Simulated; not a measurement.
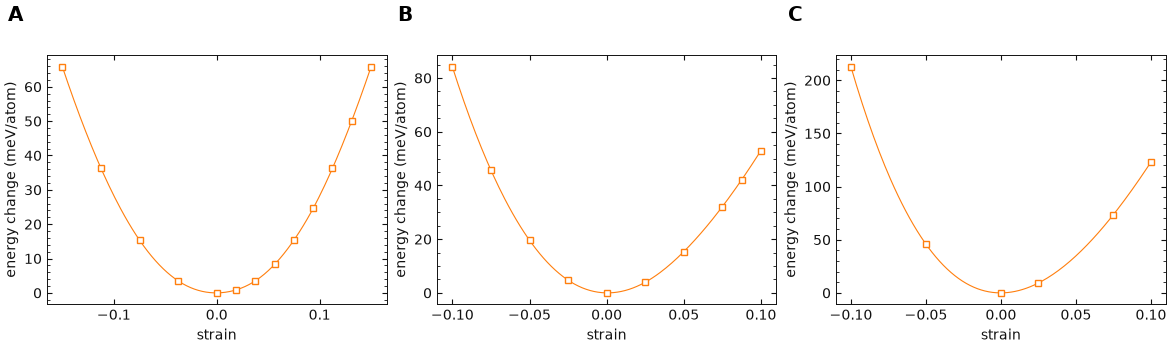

Each panel shows the energy change against strain for one of these solids: Al, Fm-3m (No. 225), 15.6 Å³/atom, strain pattern [0, 0, 1, 0, 0, 0]; P, Pm-3m (No. 221), 13.7 Å³/atom, strain pattern [0, 0, 0, 0, 0, 1]; WSe₂, P6_3/mmc (No. 194), 18.7 Å³/atom, strain pattern [1, 0, 0, 0, 0, 0].

Computed with an electronic-structure code: homogeneous strain of a crystal along one Voigt pattern with engineering shear, fractional coordinates fixed, by plane-wave density functional theory with PAW datasets, free energies less that of the undisturbed cell, pressure positive in compression; scalar-relativistic. Level: PBEsol with D3(BJ), no spin polarisation.

Question: Which panel belongs to which solid?

Answer: A is P (energy change from 0.00 meV/atom to 65.83 meV/atom); B is Al (energy change from 0.00 meV/atom to 84.20 meV/atom); C is WSe₂ (energy change from 0 meV/atom to 213 meV/atom).

Cost: 24 of the runs behind this (PBEsol+D3(BJ) single point) took 1.9 to 31 s of wall time each (median 8.6 s), on one thread of Intel Xeon 6975P-C (Granite Rapids) or Intel Xeon Platinum 8488C (Sapphire Rapids). The hosts were shared with other jobs. The program was a development build.
